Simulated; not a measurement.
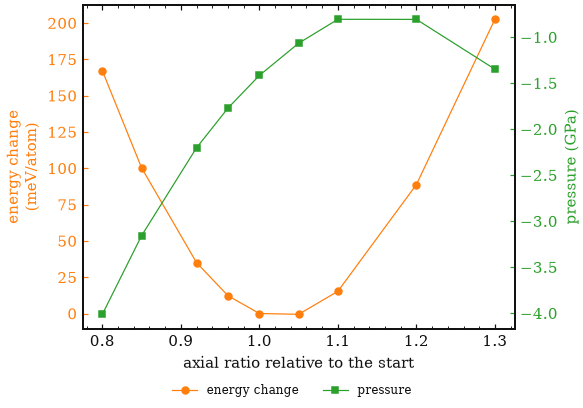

Computed with an electronic-structure code: deformation of a crystal at fixed volume, lengths along the axis scaled against those across it, fractional coordinates fixed, by plane-wave density functional theory with PAW datasets, free energies less that of the undisturbed cell, pressure positive in compression; scalar-relativistic. Level: PBEsol, no spin polarisation.

```
       setting                              value
   wave cutoff                             420 eV
        k mesh                              9×9×6
   occupations                           Gaussian
smearing width                            0.05 eV
       k shift             (0, 0, 0) (mesh steps)
         start                           as given
          path                              axial
axis direction  (0, 0, 1) (Cartesian unit vector)
```

Structure:
```
CELL_PARAMETERS angstrom
3.70204 0.00000 0.00000
-1.85102 3.20606 0.00000
0.00000 0.00000 6.28316
ATOMIC_POSITIONS crystal
Hf 0.66667 0.33333 0.98812
Se 0.00000 0.00000 0.24248
S 0.33333 0.66667 0.76939
```

**Figure.** Energy change and pressure against relative axial ratio for HfSeS, space group P3m1 (No. 156).

The energy change is 167 meV/atom at relative axial ratio 0.80 and 203 meV/atom at 1.30; the lowest computed point is at relative axial ratio 1.05 (−1 meV/atom), in a single well. The pressure goes from −4.013 GPa at relative axial ratio 0.80 to −1.349 GPa at 1.30, not monotonically, with a high of −0.807 GPa at 1.10.

Keep in mind: gap closes along the scan on a mesh chosen for the insulator; odd k mesh can miss points on the zone edge; reference crystal is not relaxed; the atomic fractions, and in a volume scan the shape, are frozen while scaling, which makes layered, chain and framework solids too stiff.

Time and hardware: 9 of the runs behind this (PBEsol single point; inputs of 3 atoms) took 4.1 to 4.9 s of wall time each (median 4.7 s), on one thread (processor not recorded). The program was a development build.
